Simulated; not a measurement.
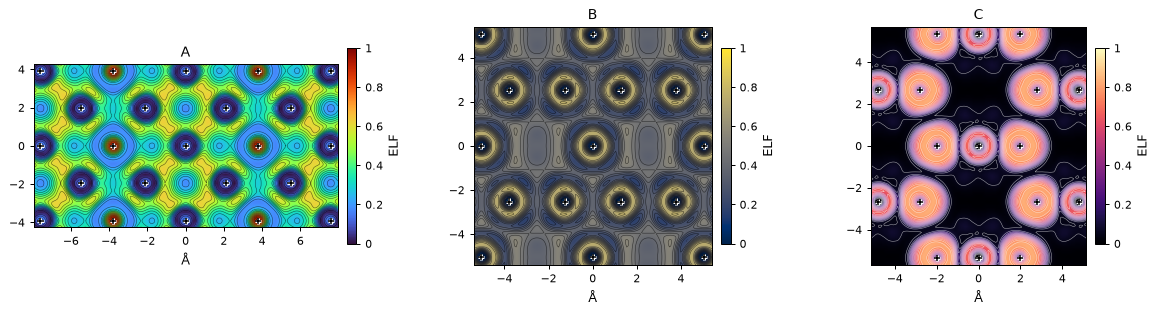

The electron localisation function of 3 systems, each on a plane through atoms (crosses mark nuclei in the plane).

The calculation used an electronic-structure code, DFT r2SCAN, scalar-relativistic, plane waves, PAW.

System 1: Al₃Cu, the (110) plane of the calculation cell. Space group P4/mmm; a cell that goes back to a database of computed crystals (as listed there, or changed since), not necessarily the ambient phase; computed without spin polarisation.

```cif
data_structure
_symmetry_space_group_name_H-M 'P 1'
_symmetry_Int_Tables_number 1
_cell_length_a 2.7738
_cell_length_b 2.7738
_cell_length_c 15.1837
_cell_angle_alpha 90.000
_cell_angle_beta 90.000
_cell_angle_gamma 90.000
_cell_volume 116.82
loop_
_atom_site_label
_atom_site_type_symbol
_atom_site_fract_x
_atom_site_fract_y
_atom_site_fract_z
_atom_site_occupancy
Al1 Al 0.00000 0.00000 0.25000 1
Al2 Al 0.00000 0.00000 0.75000 1
Al3 Al 0.50000 0.50000 0.11132 1
Al4 Al 0.50000 0.50000 0.61132 1
Al5 Al 0.50000 0.50000 0.38868 1
Al6 Al 0.50000 0.50000 0.88868 1
Cu1 Cu 0.00000 0.00000 0.00000 1
Cu2 Cu 0.00000 0.00000 0.50000 1
```

System 2: W, the (110) plane of the conventional cell. Space group Cccm; changed on purpose from its base cell (strain +0.0450 x Voigt [0, 0, 0, 1, 0, 0], atoms carried along).

System 3: TiO₂, the (11̄0) plane of the conventional cell. Space group I4₁/amd; a cell that goes back to a database of computed crystals (as listed there, or changed since), not necessarily the ambient phase; computed without spin polarisation.

```xyz
12
Lattice="2.6712 -2.6713 -0.0202 2.6712 2.6713 -0.0202 0.0716 0.0000 9.5838" Properties=species:S:1:pos:R:3 pbc="T T T"
Ti    1.3534   -1.3355    2.3856
Ti    4.0603   -1.3355    7.1573
Ti    2.7427   -0.0001    9.5633
Ti    2.7068    2.6711    4.7714
O     4.0393    1.3355    4.3519
O     4.0751   -1.3357    9.1438
O     2.6920   -2.6712    2.7850
O     2.7279    0.0001    7.5769
O     4.0097    1.3355    0.3790
O     1.3744    1.3355    5.1910
O     2.6858    0.0001    1.9661
O     5.3928    0.0001    6.7378
```

> Which map belongs to which system?

Panel A is system 1, Al₃Cu: the plane holds Al and Cu. Al–Cu (2.59 Å): the ELF is about 0.45 at the midpoint. Panel B is system 2, W: the plane holds W. W–W (2.53 Å): the ELF is about 0.40 at the midpoint. Panel C is system 3, TiO₂: the plane holds Ti and O. Ti–O (1.99 Å): the ELF peaks at about 0.85 in the valence shell of O, 0.6 Å from its nucleus, and is about 0.20 at the midpoint (no localised pair shows between them).

Run times: 3 timed runs behind this (r2SCAN single point; inputs of 6 to 8 atoms) needed 53 s to 2.7 min of wall time each, on 1 to 2 threads of Intel Xeon at 2.5 GHz (Skylake/Cascade Lake). Launch command of the longest: `dft run input.yaml --threads 2 --pin off --max-ram 5120MiB --backend cpu --events-out ev --progress --plain --runs-dir out`. The hosts were shared, so the times are rough. The program was a development build.
